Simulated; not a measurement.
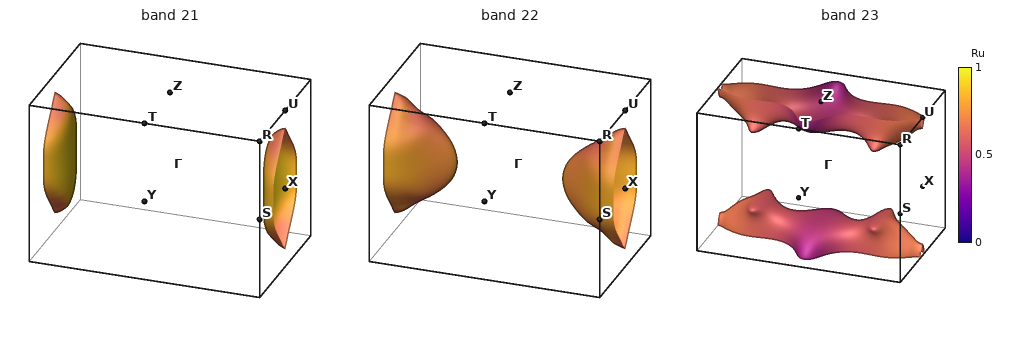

Fermi surface of B2Ru in space group Pmmn, coloured by the weight of the states on Ru (Voronoi cells).

Computed with DFT PBE, scalar-relativistic, plane waves, PAW; levels and slopes on a dense k mesh at the converged density. No spin polarisation. Mesh 24×16×18, interpolated with the band slopes. The geometry was not relaxed (largest force 0.5 eV/Å).

Q: On which elements do the states at the Fermi level lie?

A: Band 21: Ru (84 %) and B (16 %). Band 22: Ru (75 %) and B (25 %). Band 23: Ru (58 %) and B (42 %).

Spin-orbit coupling is left out; with Ru it can split, shift or remove sheets.

The run behind this (6 atoms in its input) took 88 s of wall time on 2 threads of Arm Neoverse N1, with a peak memory of 0.95 GiB. The host was shared, and the program was a development build.
